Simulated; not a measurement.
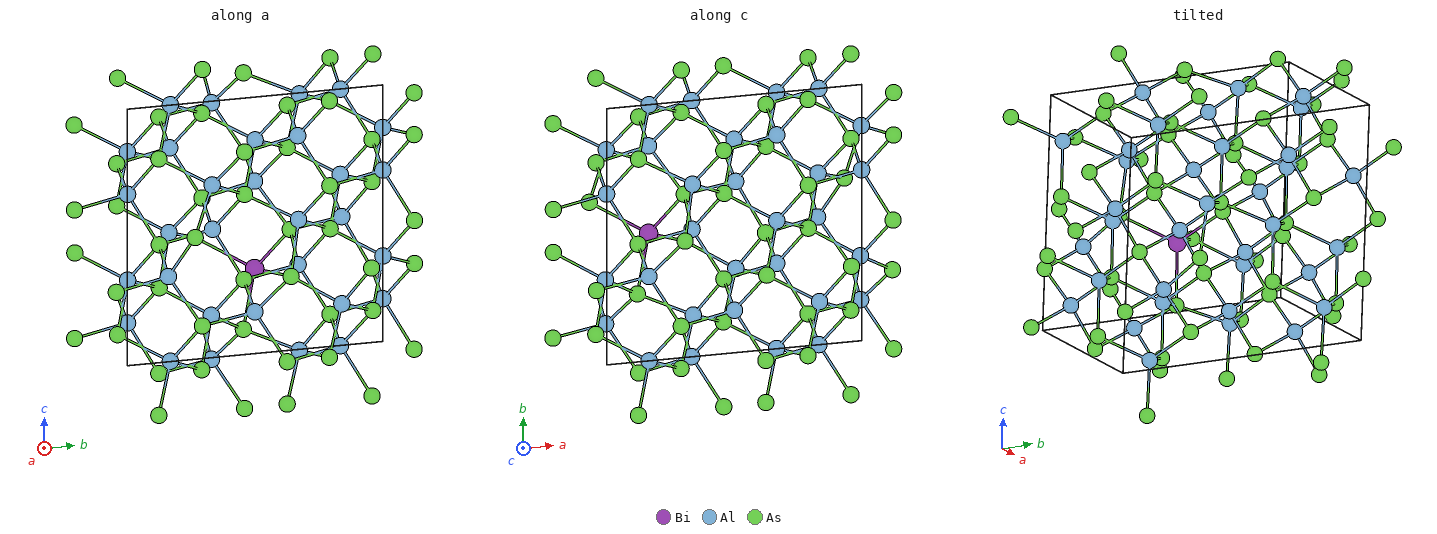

Shown here is a ball-and-stick view of the crystal, taken along the a axis, along the c axis and slightly off an axis. The frame is the simulation cell; atoms at its boundary are shown with their periodic copies. Some atoms of the next cells are drawn as well.

Describe the crystal.

The material is Al23BiAs24. The symmetry is that of R3 (No. 146), on a rhombohedral (trigonal R) lattice. With Z = 1, the cell contains 23 Al, 1 Bi, 24 As. Bi bonds to four As in a tetrahedral arrangement. Al bonds to four As in a tetrahedral arrangement. Coordination numbers (contacts within bonding distance): As 4. The bonds build a three-dimensional framework.

Its origin is a structure listed in the Materials Project, repeated into a supercell with a point defect put in. The atoms were relaxed in a fixed cell with DFT PBE, scalar-relativistic, plane waves, PAW.

Cost: a run of the PBE relaxation behind this (48 atoms in its input) took 6.6 min (wall time) on 4 threads of Arm Neoverse V1, with a peak memory of 4.2 GiB. The host was shared, and the program was a development build.
